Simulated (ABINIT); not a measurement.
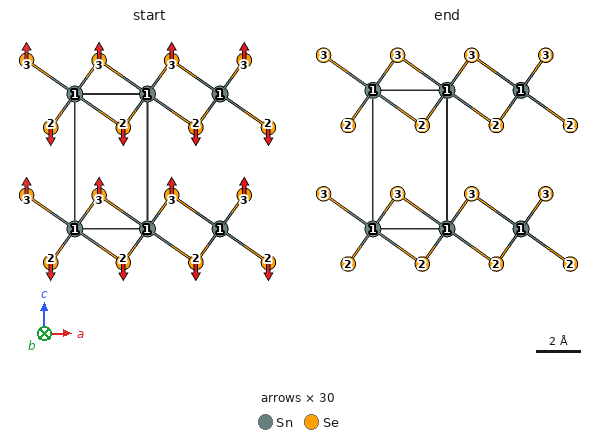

The structure of a crystal of SnSe₂ (set up in P-3m1) before (left) and after (right) a relaxation, at one scale. The red arrows give the displacements (the part carried along by the change of the cell is left out), magnified 30 times.

The picture is a ball-and-stick view of the cell of the calculation, repeated 2 × 1 × 1 with one cell outlined, seen along the b axis.

The run lets cell and atoms move.

All numbers below come from ABINIT, Kohn-Sham DFT of a periodic cell, PBE, PseudoDojo NC SR PBE v0.4.1 standard.

Input
```
# Pseudopotentials
pp_dirpath "./"
pseudos "Sn.upf, Se.upf"

# Structure
acell 7.2017462609 7.2017462609 11.5953595007
rprim
     1.0000000000     0.0000000000     0.0000000000
    -0.5000000000     0.8660254038     0.0000000000
     0.0000000000     0.0000000000     1.0000000000
ntypat 2
znucl 50 34
natom 3
typat 1 2 2
chkprim 0
chksymtnons 0
tolsym 1.0e-6
xred
            0.0            0.0            0.0
            2/3            1/3   0.7510000000
            1/3            2/3   0.2490000000

# Plane-wave basis
ecut 43.0
ecutsm 0.5

# k points
kptopt 1
ngkpt 6 6 4
nshiftk 1
shiftk 0.0 0.0 0.0

# Exchange and correlation
ixc 11

# Bands and occupations
nband 28
occopt 3
tsmear 0.05 eV

# SCF cycle
nstep 80
tolvrs 1.0e-12

# Output
iomode 3
prteig 0
prtebands 0
prtwf 0
prtden 0

# Relaxation
ionmov 2
optcell 2
ntime 50
tolmxf 2.0e-5
dilatmx 1.08
```

Launched with:
```bash
abinit run.abi > log 2>&1
```

What changed between the two?

The run was cut off at its time limit before the relaxation converged, so the last structure is only a point on the way. The largest moves relative to the cell, 0.029 Å, are those of Se2 and Se3. Se2 goes along −c. Sn stays in place. Cell: a = b 3.811 → 3.890 Å (+2.1 %), c 6.136 → 6.300 Å (+2.7 %). Volume +7.0 %. Near-neighbour distances that change, for instance: Sn1–Se2 2.679 → 2.756 Å. The space group stays P-3m1 (No. 164). After 4 geometry steps the energy has fallen by 37.5 meV per atom. The largest force component goes from 0.81 to 0.099 eV/Å. Pressure: 5.79 GPa at the start and 0.07 GPa at the end. The run took 25 min on 1 thread of Arm Neoverse V1 (shared host), peak memory 0.2 GiB.

Limits of the set-up: without a dispersion correction the spacing of layers or molecules that only dispersion holds together is unreliable.
